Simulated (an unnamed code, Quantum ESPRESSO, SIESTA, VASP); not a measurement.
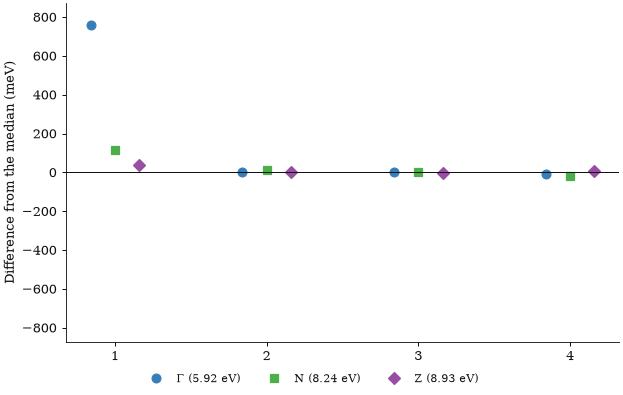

Lowest conduction level at each named k point, counted from the valence-band top at Γ, for SiO2, space group I-42d (No. 122), 6 atoms in the primitive cell; a = 4.955 Å, c = 7.311 Å (tetragonal axes). Four programs ran PBE (no spin polarisation, no spin-orbit coupling) on the same cell and 8×8×8 k mesh. The plot shows each result less the median of the plane-wave runs, which the legend gives. In reduced coordinates of the cell that was run, N is (0, 0.5, 0) and Z is (0.5, 0.5, −0.5). The cell is at 5 GPa in Quantum ESPRESSO.

**The programs are the unnamed code, Quantum ESPRESSO, SIESTA and VASP. Which number lies farthest out, and which program is it likely to be?**

Number 1, off by +759 meV at Γ; it is SIESTA (local basis). The numbers: 1 SIESTA; 2 Quantum ESPRESSO; 3 VASP; 4 the unnamed code.

The plane-wave programs (Quantum ESPRESSO, VASP and the unnamed code) agree within 30 meV at these points. SIESTA departs by up to +759 meV (at Γ).

```
         program         kind  valence electrons  Γ (eV)  N (eV)  Z (eV)
          SIESTA  local basis                 32   6.683   8.358   8.965
Quantum ESPRESSO  plane waves                 32   5.927   8.253   8.927
            VASP  plane waves                 32   5.924   8.243   8.925
         unnamed  plane waves                 32   5.918   8.224   8.935
```

Settings. PseudoDojo 0.4 standard (PBE files), DZP (energy shift 0.003 Ry) basis, Fermi-Dirac smearing of 0.05 eV (SIESTA 5.4.2). SSSP 1.3 efficiency PBE, 748 eV cutoff, Fermi-Dirac smearing of 0.05 eV (Quantum ESPRESSO 7.5). VASP PAW PBE potentials, release 64 (Si, O), 520 eV cutoff, Fermi-Dirac smearing of 0.05 eV (VASP 6.6.1). JTH PAW, 1380 eV cutoff, Fermi-Dirac smearing of 0.05 eV (unnamed code).

LDA, GGA and most meta-GGA functionals understate gaps. The usual form of SiO2 is α-quartz. SIESTA: the basis of atomic orbitals isn't converged, which shifts gaps and empty levels.

Time and hardware:

- Quantum ESPRESSO: on 2 cores (one MPI rank each) of an Arm Neoverse V1, started by `OMP_NUM_THREADS=1 mpirun -n 2 pw.x -nk 2 -in pw.in > pw.out`.
- unnamed code: 107 s of wall time on 2 threads of an Arm Neoverse V2, started by `dft run input.yaml --threads 2 --pin off --max-ram 5632MiB --backend cpu --events-out ev --progress --plain --runs-dir out`.
- SIESTA: on 1 thread of an Arm Neoverse V1, started by `siesta < SiO2.fdf > SiO2.out 2>&1`.
- VASP: on 1 core of an Intel Xeon Platinum 8488C (Sapphire Rapids), started by `mpirun -np 1 vasp_std > vasp.out`.

Each run was timed once on a host shared with other jobs, which can slow it. A time includes anything else that the run computed. The unnamed code was a development build.
